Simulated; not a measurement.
## Band-structure calculation, with input and output: ZnCdS2 (part 2 of 2)

Continued. System: ZnCdS2 (P3m1, 4 atoms in the cell). Method: DFT, PBE0, plane waves, PAW, no spin polarisation; cutoff 420 eV, 6×6×4 k-mesh, fixed occupations. The structure derives from a Materials Project entry. The geometry comes from this level: r2SCAN.

### File bands.tsv
```
# k_distance	band_0	band_1	band_2	band_3	band_4	band_5	band_6	band_7	band_8	band_9	band_10	band_11	band_12	band_13	band_14	band_15	band_16	band_17	band_18	band_19	band_20	band_21	band_22	band_23	band_24	band_25	band_26
# fermi_ev = 5.403493
# lock_threshold_ev = 1e-6
# [0, 0, 0] at k_distance = 0.000000
# [0.5, 0, 0] at k_distance = 0.914925
# [0.3333333333, 0.3333333333, 0] at k_distance = 1.443156
# [0, 0, 0.5] at k_distance = 2.602591
# [0.5, 0, 0.5] at k_distance = 3.517516
# [0.3333333333, 0.3333333333, 0.5] at k_distance = 4.045748
# levels_relative_to = fermi_ev
# free_energy_ev = -13385.277596
# largest_residual_norms_ev = 2.699e-4 7.529e-5 6.581e-5 5.809e-5 3.269e-4 3.371e-4 1.921e-3 1.922e-3 1.540e-3 2.027e-3 2.062e-3 1.809e-3 1.907e-3 2.533e-3 1.993e-3 1.901e-3 7.466e-4 7.359e-4 6.776e-4 6.916e-4 7.618e-4 9.136e-4 1.656e-3 1.120e-3 9.078e-4 1.148e-3 1.550e-3
0.000000	-106.456354	-66.187404	-66.187404	-66.174661	-14.054411	-13.299478	-8.951229	-8.951229	-8.742491	-8.528383	-8.528383	-7.983849	-7.983849	-7.683395	-7.683395	-7.621568	-5.319228	-1.065892	-1.065892	-0.257367	0.000000	0.000000	3.142461	4.817574	8.189047	8.189047	8.274429
0.914925	-106.456318	-66.187974	-66.187492	-66.174553	-13.355240	-13.118981	-8.798400	-8.760731	-8.544772	-8.452364	-8.368770	-7.849592	-7.827029	-7.655496	-7.626446	-7.489572	-5.006531	-4.030627	-3.254782	-2.305318	-1.735687	-0.832623	5.334450	5.845914	6.640905	8.723690	8.788988
1.443156	-106.456323	-66.187964	-66.187601	-66.174535	-13.196818	-13.168435	-8.846244	-8.589339	-8.576600	-8.548269	-8.262736	-7.843941	-7.745567	-7.694181	-7.601908	-7.404992	-4.603664	-3.968769	-3.803816	-2.387784	-2.302954	-1.984679	5.879678	7.286090	7.522176	8.998037	9.251796
2.602591	-106.456374	-66.187413	-66.187413	-66.174672	-13.844998	-13.527411	-8.951700	-8.951700	-8.846311	-8.532296	-8.532296	-7.981636	-7.981636	-7.924645	-7.683946	-7.683946	-3.135034	-2.985192	-0.843223	-0.843223	-0.262979	-0.262979	4.615026	5.252942	7.312544	8.358373	8.358373
3.517516	-106.456319	-66.187971	-66.187495	-66.174568	-13.271285	-13.180967	-8.793778	-8.793127	-8.596696	-8.451444	-8.338271	-7.863595	-7.818216	-7.659475	-7.645854	-7.502557	-5.198828	-4.646910	-1.927432	-1.820362	-1.610706	-1.306929	4.930062	5.270096	6.673010	7.540142	10.215544
4.045748	-106.456322	-66.187955	-66.187598	-66.174566	-13.190107	-13.149079	-8.838196	-8.635409	-8.615124	-8.546196	-8.237420	-7.873273	-7.747197	-7.701563	-7.582127	-7.396396	-4.997623	-4.467020	-3.268185	-2.694723	-1.533374	-1.355369	6.052834	6.247702	7.439575	8.184280	8.445781
```

### File v_z.tsv
```
# z_ang	v_es[eV]	v_tot[eV]
# format = dft-planar-average/11
# xc	pbe0
# density_cutoff_ev	1680
# datasets	Zn=:simpson_from_first_knot:soft:fock:shift=0	Cd=:simpson_from_first_knot:soft:fock:shift=0	S=:simpson_from_first_knot:soft:fock:shift=0
# lattice	3.964915790	-0.000000000	0.000000000
# lattice	-1.982457895	3.433717798	0.000000000
# lattice	0.000000000	0.000000000	6.576845072
# sites	4
# site	30	0.000000000	-0.000000000	6.576488026
# site	48	0.000000000	2.289145198	3.332316128
# site	16	0.000000000	2.289145198	5.865809265
# site	16	0.000000000	-0.000000000	2.324864219
0.000000	1.750622e-1	-8.971043e0
0.146152	1.631048e0	-7.020637e0
0.292304	3.058729e0	-4.906396e0
0.438456	4.558879e0	-2.575328e0
0.584608	6.144368e0	-1.291215e-1
0.730761	7.733401e0	2.179348e0
0.876913	9.099321e0	3.856216e0
1.023065	9.904564e0	4.693406e0
1.169217	1.019605e1	4.904965e0
1.315369	1.014113e1	4.626260e0
1.461521	9.605632e0	3.863003e0
1.607673	8.418368e0	2.254259e0
1.753825	6.736845e0	6.767374e-2
1.899977	5.092617e0	-2.089527e0
2.046130	3.843590e0	-3.875147e0
2.192282	2.928371e0	-5.278714e0
2.338434	2.045161e0	-6.565541e0
2.484586	1.072740e0	-7.845221e0
2.630738	2.948676e-1	-8.844369e0
2.776890	8.912201e-2	-9.199920e0
2.923042	5.242828e-1	-8.899583e0
3.069194	1.211587e0	-8.240785e0
3.215346	1.744232e0	-7.588136e0
3.361499	2.159559e0	-6.864475e0
3.507651	2.703674e0	-5.854963e0
3.653803	3.441838e0	-4.489242e0
3.799955	4.361830e0	-2.861460e0
3.946107	5.463021e0	-9.839602e-1
4.092259	6.731284e0	1.017621e0
4.238411	8.028342e0	2.920294e0
4.384563	9.077346e0	4.069121e0
4.530715	9.700918e0	4.511622e0
4.676868	9.973329e0	4.847747e0
4.823020	9.903206e0	4.611629e0
4.969172	9.399436e0	3.680266e0
5.115324	8.267018e0	2.031512e0
5.261476	6.553227e0	-2.065224e-1
5.407628	4.729512e0	-2.532724e0
5.553780	3.252580e0	-4.564506e0
5.699932	1.938265e0	-6.410766e0
5.846085	5.299600e-1	-8.256583e0
5.992237	-7.496610e-1	-9.899900e0
6.138389	-1.628437e0	-1.102743e1
6.284541	-1.818800e0	-1.129393e1
6.430693	-1.137547e0	-1.054443e1
```

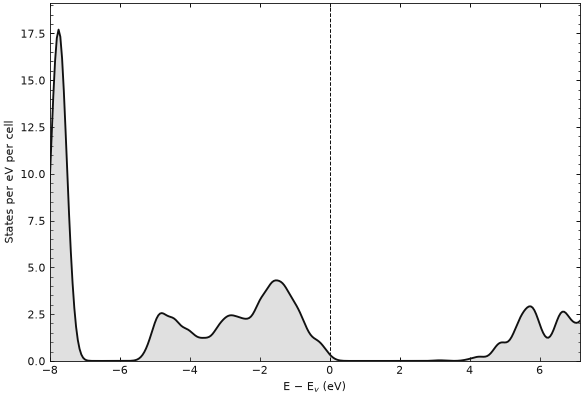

*Density of states (the curve is built from the levels of the k mesh with Gaussians 0.4 eV wide, which also blur the band edges), with energies from the valence-band top.*

There is a gap of 3.14 eV on the k-point mesh. Small ripples come from the finite k-point mesh.

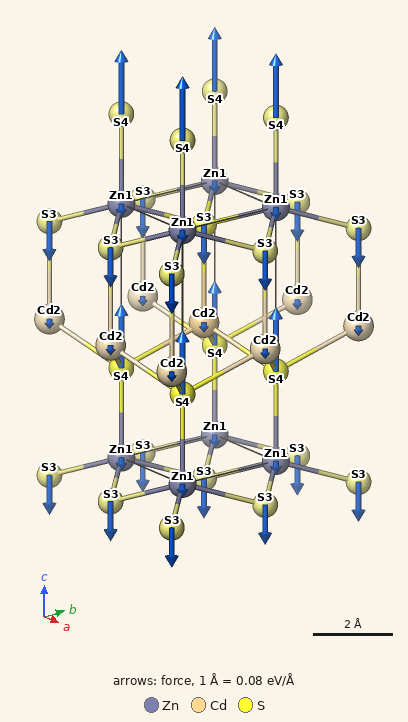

*Forces on the atoms as blue arrows (ball-and-stick view of the cell of the calculation, seen slightly off an axis; neighbours outside the cell are drawn fainter; atoms are numbered from 1 in the order of the input).*

The largest act on S4 (0.13 eV/Å); S3 (0.08 eV/Å). The geometry is not a stationary point of this energy.

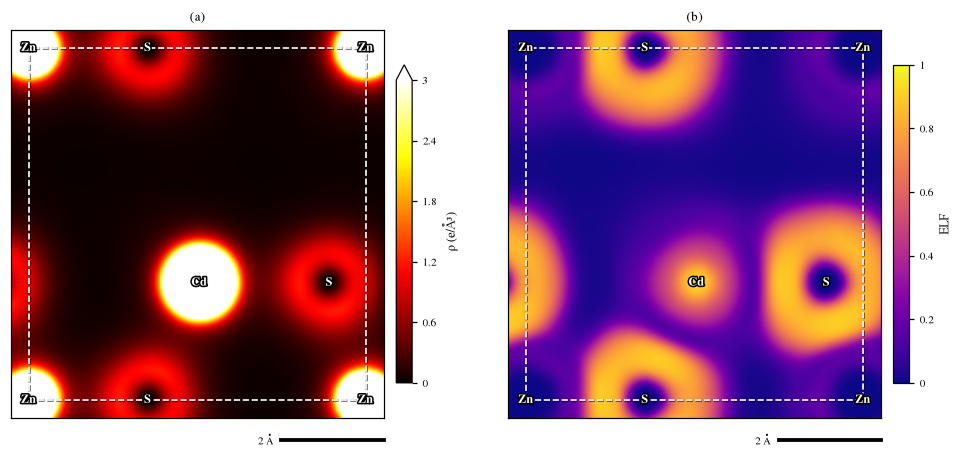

*(a) valence pseudo-density; (b) ELF on the (110) plane of the conventional cell.*

The section cuts through Zn, Cd and S sites. Zn–S (2.33 Å): ρ is about 0.51 e/Å³ halfway; the ELF is about 0.55 at the midpoint. Cd–S (2.50 Å): the density is about 0.44 e/Å³ at the midpoint; the ELF is about 0.35 at the midpoint. Zn–S (2.40 Å): ρ at the midpoint is about 0.46 e/Å³; the ELF is about 0.55 at the midpoint. Away from the nuclei the density in this plane falls to 0.009 e/Å³ at its lowest. The strong features right at Cd lie inside the PAW spheres (semicore, d or f shells) and say nothing about bonding. The fields are those of the smooth PAW valence density.

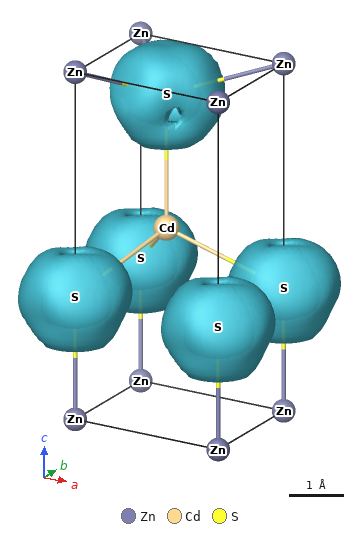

*Isosurface of the ELF at 0.8 (cyan), seen slightly off an axis. Only the valence region is drawn (cores and ρ < 0.01 e/Å³ removed). Sticks mark near contacts. The outline is the cell set on symmetry axes.*

Values along some short contacts: Zn–S (2.33 Å): the ELF is about 0.55 at the midpoint. Cd–S (2.50 Å): the ELF is about 0.35 at the midpoint.

This output came from the following input.

### Input
```yaml
crystal:
  lattice:
    - [3.9649157895, 0.0, 0.0]
    - [-1.9824578947, 3.4337177976, 0.0]
    - [0.0, 0.0, 6.5768450722]
  atoms:
    - { symbol: Zn, position: [0.0, 0.0, 0.9999457117] }
    - { symbol: Cd, position: [0.3333333333, 0.6666666667, 0.5066739586] }
    - { symbol: S, position: [0.3333333333, 0.6666666667, 0.8918880102] }
    - { symbol: S, position: [0.0, 0.0, 0.3534923194] }
kpoints:
  mp_grid: { grid: [6, 6, 4] }
  band_path:
    path:
      - [0.0, 0.0, 0.0]
      - [0.5, 0.0, 0.0]
      - [0.3333333333, 0.3333333333, 0.0]
      - [0.0, 0.0, 0.5]
      - [0.5, 0.0, 0.5]
      - [0.3333333333, 0.3333333333, 0.5]
    npoints: 1
hamiltonian:
  xc: pbe0
scf:
  occupations: { method: fixed }
  n_extra_bands: 5
output:
  forces: true
  stress: true
  eigenvalues: true
  write_density: true
  write_potential: true
  elf: true
  volumetric_format: npy
```

Run as:
```bash
dft run input.yaml --threads 2 --pin off --max-ram 2211MiB --backend cpu --events-out ev --progress --plain --runs-dir out
```

### Key numbers

- outcome: converged
- space group (tolerance 0.01 Å): P3m1 (156)
- electrons treated: 44
- free energy: −13385.2776 eV
- Fermi energy: 5.403 eV
- gap on the k-point mesh: 3.14 eV
- pressure: 0.56 GPa
- largest force (length of the vector): 0.133 eV/Å
- hardware: 2 threads of Arm Neoverse V2, 24 GiB of memory available, shared host
- wall time: 2.7 min (CPU time 5.2 min)
- peak memory: 1.7 GiB

The program warns: the exchange loop's threshold is looser than advised for the stress; the SCF threshold is looser than advised for the printed stress.
